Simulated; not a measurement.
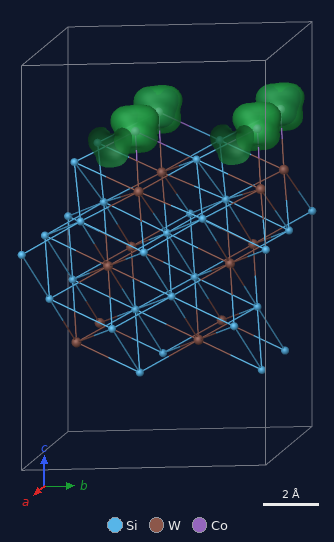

The picture shows: CoSi₆W₃ (slab). Isosurface of the spin density at +0.06 e/Å³ (green), seen slightly off an axis. Sticks mark near contacts.

Relaxed with some atoms or directions held in place (force components of up to 1.6 eV/Å remain); spin-polarised.

These are results of DFT PBEsol, scalar-relativistic, plane waves, PAW, not measurements.

Core electrons are frozen (PAW), and the valence fields are smoothed inside the atomic spheres.

### Which atoms carry the moments, and with what signs?

The largest spin moments sit on Co: +1.4 μB in one cell of 10 atoms: a single local moment. The cell of the calculation (10 atoms) carries 1.6 μB of net spin moment.

Cost: the PBEsol relaxation behind this (10 atoms in its input) needed 6.6 min of wall time on 2 threads of Intel Xeon 6975P-C (Granite Rapids), with a peak memory of 1.4 GiB. The host was shared, so the time is rough. The program was a development build.
